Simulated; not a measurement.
# ZnSe: geometry relaxation

The run: geometry relaxation of ZnSe (2 atoms in the cell). Method and program: DFT PBEsol, scalar-relativistic, plane waves, PAW, no spin polarisation.

The structure derives from an entry of the Crystallography Open Database. It belongs to a series of runs on one base structure; here: cell and atoms relaxed tightly for response.

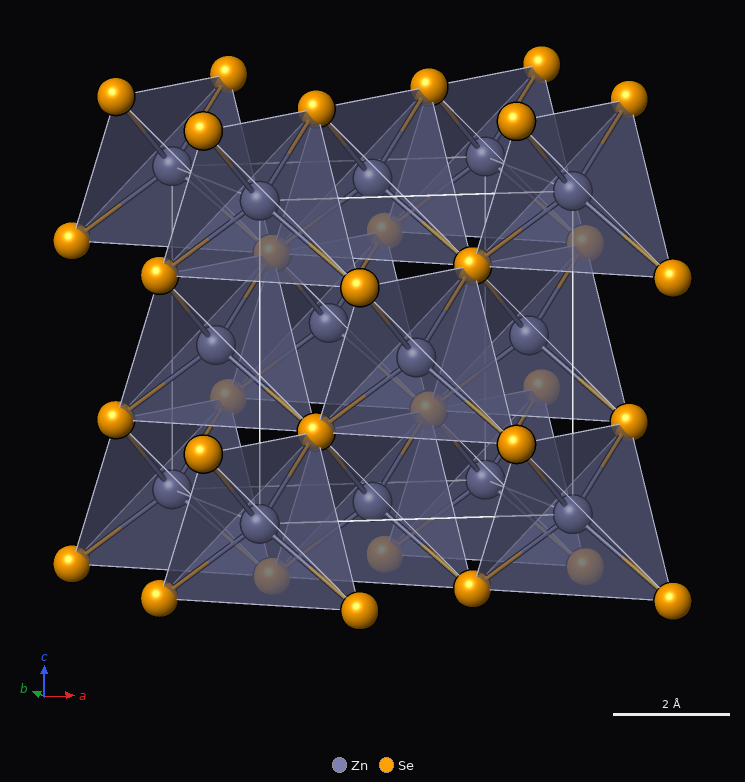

Figure 1. The input geometry (polyhedral view of the cell 4 times as large as that of the calculation, set on its symmetry axes, seen slightly off an axis; polyhedra are completed across the faces of the cell).

Summary

| quantity | value |
| --- | --- |
| outcome | converged |
| space group (tolerance 0.01 Å) | F-43m (216) |
| electrons treated | 28 |
| free energy | −8706.4545 eV |
| Fermi energy | 6.900 eV |
| gap on the k-point mesh | 1.24 eV |
| pressure | 0.01 GPa |
| final volume | 44.69 Å³ |
| largest force (length of the vector) at the end | under 0.001 eV/Å |
| final cell | a = 3.983 Å, b = 3.983 Å, c = 3.983 Å, α = 60.00°, β = 60.00°, γ = 60.00° |
| hardware | 1 thread of Arm Neoverse V1, 24 GiB of memory available, shared host |
| wall time | 6.6 s |
| peak memory | 0.32 GiB |

Input file
```yaml
crystal:
  lattice:
    - [0.0, 2.8166002266, 2.8166002266]
    - [2.8166002266, 0.0, 2.8166002266]
    - [2.8166002266, 2.8166002266, 0.0]
  atoms:
    - { symbol: Zn, position: [0.0, 0.0, 0.0] }
    - { symbol: Se, position: [0.75, 0.75, 0.75] }
basis:
  ecutwfc: 420
kpoints:
  mp_grid: { grid: [8, 8, 8] }
hamiltonian:
  xc: pbesol
scf:
  occupations: { method: fixed }
output:
  forces: true
  stress: true
  eigenvalues: true
  write_density: true
  write_potential: true
  elf: true
  volumetric_format: npy
relax:
  adjacent_minimum: "off"
  f_tol: 0.001
  max_steps: 60
  cell: { stress_tol: 0.01 }
```

Command:
```bash
dft run input.yaml --threads 1 --pin off --max-ram 3072MiB --backend cpu --events-out ev --progress --plain --runs-dir out
```

Log
```
Engine: dft, aarch64-unknown-linux-gnu
Pseudopotentials: kind: paw
Pseudopotential: Zn, paw, valence charge 12, recommended cutoff 420 eV (normal), Zn.paw
Pseudopotential: Se, paw, valence charge 16, recommended cutoff 420 eV (normal), Se.paw
Functional definition: PBEsol
  exchange = pbesol_x
  correlation = pbesol_c
Crystal: 2 atoms, lattice volume = 44.690 Å³
Basis set: ecut = 420 eV, 893 PW (Γ), exchange–correlation on 54×54×54 points (8 copies of the dense FFT grid, shifted against one another)
Bands: 18, of which v1, the nominal top of the filled ones, is band 14 counted from 1 (13 counted from 0)
Symmetry: 24 space group operations
Space group: F-43m (ITA 216), of the structure as read, at distance tolerance 3.5e-5 Å
k-points: 29 of 512 (time reversal used)
Non-local potential: Zn, projectors of the file, l = 0: 2, l = 1: 2, l = 2: 3, l = 3: 1
Non-local potential: Se, projectors of the file, l = 0: 2, l = 1: 2, l = 2: 3, l = 3: 1
PAW form: soft (Blöchl's): semilocal exchange-correlation on the pseudo side does not see the compensation charge
PAW frozen core: Zn, regenerated for the run's functional, and the local potential with it (the file was generated under x = pbe(κ = 0.804, μ = 0.2195149727645171), c = pbe(β = 0.06672455060314922))
PAW frozen core: Se, regenerated for the run's functional, and the local potential with it (the file was generated under x = pbe(κ = 0.804, μ = 0.2195149727645171), c = pbe(β = 0.06672455060314922))
PAW one-centre angular grid: Zn, 590 points (default); XC on 64 Gauss nodes
PAW one-centre angular grid: Se, 590 points (default); XC on 64 Gauss nodes
Initial density: superposition of atomic densities (neutral atoms: chi_scale 0, normalization atom), corrected by the library's trained network
Initial wavefunctions: pseudopotential atomic-orbital guess
Functional: x = pbesol(κ = 0.804, μ = 0.12345679012345678), c = pbesol(β = 0.046)
SCF iter   1: F=—  HF=-8706.456924 eV  |F-HF|=—  |Δ(HF+E_count)|=         —  Δρ=3.95e-3  dr2=6.77e-3  ethr=1.77e-3  ⟨swp⟩=4.9  Hψ=2400  notcnv=0  defer=49
preconditioner: auto → none  [insulator: Δε(μ)=1.210 eV  Ē_g=11.904 eV  n_scr=14 (ndim 8)  ℏωp=23.6 eV  f_vac=0.112  ε∞_Penn≈4.9]
SCF iter   2: F=—  HF=-8706.454555 eV  |F-HF|=—  |Δ(HF+E_count)|=   2.37e-3  Δρ=9.91e-4  dr2=2.68e-4  ethr=2.42e-5  ⟨swp⟩=2.0  Hψ=1064  notcnv=0  defer=53
SCF iter   3: F=—  HF=-8706.454504 eV  |F-HF|=—  |Δ(HF+E_count)|=   5.07e-5  Δρ=8.09e-4  dr2=1.66e-4  ethr=9.57e-7  ⟨swp⟩=2.0  Hψ=818  notcnv=0  defer=53
SCF iter   4: F=—  HF=-8706.454482 eV  |F-HF|=—  |Δ(HF+E_count)|=   2.23e-5  Δρ=2.66e-4  dr2=1.99e-5  ethr=5.94e-7  ⟨swp⟩=2.0  Hψ=688  notcnv=0  defer=7
SCF iter   5: F=—  HF=-8706.454488 eV  |F-HF|=—  |Δ(HF+E_count)|=   5.80e-6  Δρ=6.13e-5  dr2=1.03e-6  ethr=7.12e-8  ⟨swp⟩=2.1  Hψ=622  notcnv=0
SCF iter   6: F=-8706.454489 eV  HF=-8706.454489 eV  |F-HF|=2.22e-8  |Δ(HF+E_count)|=   6.78e-7  Δρ=8.41e-6  dr2=2.04e-8  ethr=3.57e-10  ⟨swp⟩=8.3  Hψ=3897  notcnv=0
SCF 1 converged in 6 iterations: F = -8706.454489 eV  dr2 = 2.04e-8
  greatest PAW one-centre occupation: 1.000 electrons in one spin orbital (limit 2), on the Se atom at site 1 (counted from 0), in its partial waves of l = 2
relax step   1: F+E_penalty+E_count = -8706.45448866 eV  Δ(F+E_penalty+E_count) = +0.000e0 eV  max|allowed force component| = 1.642e-16 eV/Å  Δτ_max = 0.0000 Å  P = +0.010 GPa  Ω = 44.690 Å³  (6 SCF iters, dr2 threshold 1.00e-7 eV, accepted)
Initial density: handed on by an earlier stage of this run
Initial wavefunctions: pseudopotential atomic-orbital guess (no wavefunctions were taken with the density)
iter 1 solved again at ethr=2.14e-8 eV; its pass at ethr=3.10e-3 eV (dr2=6.00e-6 eV) is discarded
SCF iter   1: F=—  HF=-8706.454493 eV  |F-HF|=—  |Δ(HF+E_count)|=         —  Δρ=8.32e-6  dr2=2.02e-8  ethr=2.14e-8  ⟨swp⟩=3.2  Hψ=3784  notcnv=0  defer=50
preconditioner: auto → none  [insulator: Δε(μ)=1.239 eV  Ē_g=11.937 eV  n_scr=14 (ndim 8)  ℏωp=23.6 eV  f_vac=0.103  ε∞_Penn≈4.9]
SCF iter   2: F=—  HF=-8706.454489 eV  |F-HF|=—  |Δ(HF+E_count)|=   4.17e-6  Δρ=4.69e-6  dr2=5.87e-9  ethr=7.22e-11  ⟨swp⟩=2.1  Hψ=912  notcnv=0  defer=23
SCF iter   3: F=—  HF=-8706.454489 eV  |F-HF|=—  |Δ(HF+E_count)|=   9.12e-9  Δρ=1.79e-6  dr2=1.32e-9  ethr=2.10e-11  ⟨swp⟩=2.0  Hψ=771  notcnv=0  defer=23
SCF iter   4: F=—  HF=-8706.454489 eV  |F-HF|=—  |Δ(HF+E_count)|=  4.22e-10  Δρ=4.63e-7  dr2=6.87e-11  ethr=4.72e-12  ⟨swp⟩=2.0  Hψ=755  notcnv=0  defer=23
SCF iter   5: F=—  HF=-8706.454489 eV  |F-HF|=—  |Δ(HF+E_count)|=  2.00e-11  Δρ=6.78e-8  dr2=1.51e-12  ethr=2.45e-13 (applied; sched 1.00e-12)  ⟨swp⟩=2.3  Hψ=884  notcnv=0  defer=23
SCF iter   6: F=-8706.454489 eV  HF=-8706.454489 eV  |F-HF|=1.82e-12  |Δ(HF+E_count)|=    0.00e0  Δρ=2.27e-8  dr2=1.14e-13  ethr=1.00e-12  ⟨swp⟩=7.0  Hψ=2654  notcnv=0
SCF 2 converged in 6 iterations: F = -8706.454489 eV  dr2 = 1.14e-13
relax step   2: F+E_penalty+E_count = -8706.45448867 eV  Δ(F+E_penalty+E_count) = -4.778e-9 eV  max|allowed force component| = 1.527e-16 eV/Å  Δτ_max = 0.0000 Å  P = +0.010 GPa  Ω = 44.690 Å³  stress off target by 9.82e-3 GPa  SCF on the basis re-selected at this cell (its energy is not comparable with the rows above)  (6 SCF iters)
```

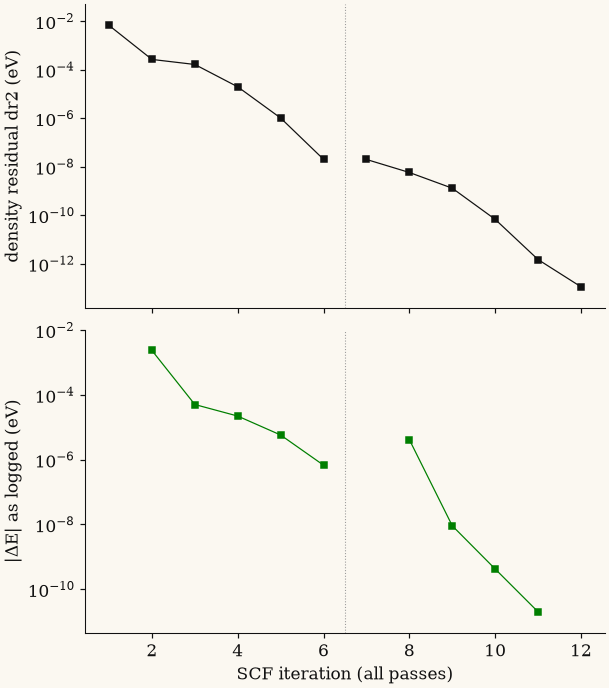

Figure 2. Convergence of the self-consistent field: density residual dr2 and size of the energy change against the SCF iteration. The dotted lines part the SCF passes of the relaxation: geometry steps, rejected trials and re-solves on a re-selected basis. The passes take 6 and 6 iterations.

```
basis re-selected at this cell: Δ(F+E_penalty+E_count) = -4.778e-9 eV, ΔP = +0.000 GPa vs the last step (what re-selecting the basis moved, of the pressure what is left beyond the Pulay correction that the steps carried, after the strain that the cell walked since its last selection, with what the two solves' SCF thresholds leave and, on support functions, any second-order correction that the steps lacked; it is no measure of the basis error at this ecutwfc). This SCF's stress stands 9.82e-3 GPa from its target on what of the cell is left free (relax.cell.stress_tol is 1.00e-2 GPa) and its largest allowed force component is 1.53e-16 eV/Å (relax.f_tol is 1.00e-3 eV/Å): within both
SCF converged after 6 iterations
Free energy (F): -8706.454489 eV
Harris-Foulkes:  -8706.454489 eV  (|F-HF|=1.82e-12)
Internal energy: -8706.454489 eV  (E = F + TS)
E sigma→0 (E₀):  -8706.454489 eV
Fermi energy:    6.899711 eV
--- Per-component energies (eV) ---
  E_band       = -380.514075
  E_kinetic    = 250.423083
  E_local      = -4367.141064  (includes V_loc(G=0)·N_el)
  E_nonlocal   = 22.591167
  E_hartree    = 2021.326251
  E_xc         = -239.173459
  E_vxc        = -150.838597  (∫ρ·V_xc dr)
  E_paw        = -3658.726863  (= ΣΔE_a)
  E_vpaw       = -178.200241  (= ΣTr[D̂ρ^β])
  E_aug_tail   = -0.000929  (compensation charges beyond the density's cutoff)
  E_ewald      = -2737.558480
  E_core_change = 1.805805  (= ΣΔE_core)
  E_smearing   = -0.000000  (= −TS)
  E_closure    = -0.000000  (closes the sum)
  Σ components = -8706.454489   (vs F -8706.454489, Δ=0.00e0)
--- Forces (eV/Å), atoms counted from 1 ---
  atom   1  Zn    -0.00000000     0.00000000    -0.00000000
  atom   2  Se     0.00000000    -0.00000000     0.00000000
  max |Σ_I F_I| component: 1.76e-16 eV/Å
--- Stress (GPa, compression-positive) ---
        0.009819       0.000000      -0.000000
       -0.000000       0.009819       0.000000
        0.000000       0.000000       0.009819
  P = ⅓ Tr σ = 0.0098 GPa (0.098 kbar)
--- Band table (eV; the first three rows and the last of 29) ---
  k-point 0: bands = ["-40.0499", "-40.0499", "-40.0499", "-40.0451", "-40.0451", "-6.5078", "0.2757", "0.2757", "0.2757", "0.6643", "0.6643", "6.8997", "6.8997", "6.8997", "8.1390", "12.6387", "12.6387", "12.6387"]
  k-point 1: bands = ["-40.0499", "-40.0499", "-40.0499", "-40.0451", "-40.0451", "-6.4027", "0.2804", "0.2923", "0.2923", "0.6627", "0.6627", "5.5399", "6.7408", "6.7408", "9.1476", "12.5735", "12.9002", "12.9002"]
  k-point 2: bands = ["-40.0499", "-40.0498", "-40.0498", "-40.0450", "-40.0450", "-6.1292", "0.3287", "0.3287", "0.3310", "0.6641", "0.6641", "3.7713", "6.4030", "6.4030", "9.6011", "13.2829", "13.2829", "13.4103"]
  k-point 28: bands = ["-40.0498", "-40.0497", "-40.0495", "-40.0451", "-40.0449", "-5.3926", "0.3915", "0.4931", "0.6259", "0.6326", "0.9796", "2.0942", "4.0287", "4.1119", "12.2616", "12.5033", "13.8085", "14.4834"]
--- Relaxed structure (1 steps of the walk, 1 accepted, 1 SCFs on fresh bases) ---
  F+E_penalty+E_count = -8706.45448867 eV   max|allowed force component| = 1.527e-16 eV/Å   (the final SCF, on the basis selected at the relaxed cell)
  cell:  # Å, volume = 44.6895 Å³
    - [0.0, 2.8166002266, 2.8166002266]
    - [2.8166002266, 0.0, 2.8166002266]
    - [2.8166002266, 2.8166002266, 0.0]
  atoms:
    - { symbol: Zn, position: [0.0, 0.0, 0.0] }
    - { symbol: Se, position: [0.7499999999999999, 0.7499999999999999, 0.7499999999999999] }
```

Trajectory as extended XYZ (Å, eV, eV/Å), 2 frames, from step=1 to step=2
```
2
Lattice="0.0000 2.8166 2.8166 2.8166 0.0000 2.8166 2.8166 2.8166 0.0000" Properties=species:S:1:pos:R:3:forces:R:3 step=1 energy=-8706.45449 pressure_GPa=0.01
Zn    0.0000    0.0000    0.0000    0.0000   0.0000   0.0000
Se    4.2249    4.2249    4.2249    0.0000   0.0000   0.0000
2
Lattice="0.0000 2.8166 2.8166 2.8166 0.0000 2.8166 2.8166 2.8166 0.0000" Properties=species:S:1:pos:R:3:forces:R:3 step=2 energy=-8706.45449 pressure_GPa=0.01
Zn    0.0000    0.0000    0.0000    0.0000   0.0000   0.0000
Se    4.2249    4.2249    4.2249    0.0000   0.0000   0.0000
```

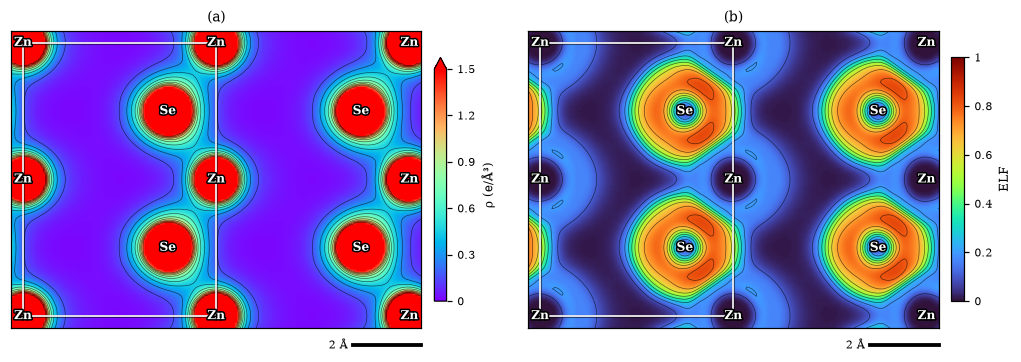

Figure 3. (a) valence charge density (pseudo); (b) ELF on the (101) plane of the conventional cell. The section cuts through Zn and Se sites. Zn–Se (2.44 Å): ρ at the midpoint is about 0.47 e/Å³; the ELF is about 0.60 at the midpoint. Away from the nuclei the density in this plane falls to 0.01 e/Å³ at its lowest. In a PAW calculation such maps are meaningful between the atoms, not at the nuclei.

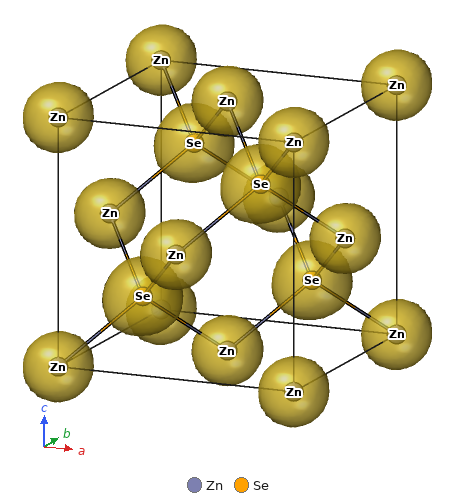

Figure 4. Isosurface of the valence pseudo-density at 0.8 e/Å³ (yellow), seen slightly off an axis. Sticks mark near contacts. The outline is the cell set on symmetry axes. At this value the density breaks into separate islands; it holds about 75 % of the electrons treated as valence. It is pinched off along the Zn–Se (2.44 Å) contacts. On the grid the lowest density along these lines, outside the cores, is 0.44 e/Å³ (Zn–Se, 2.44 Å).
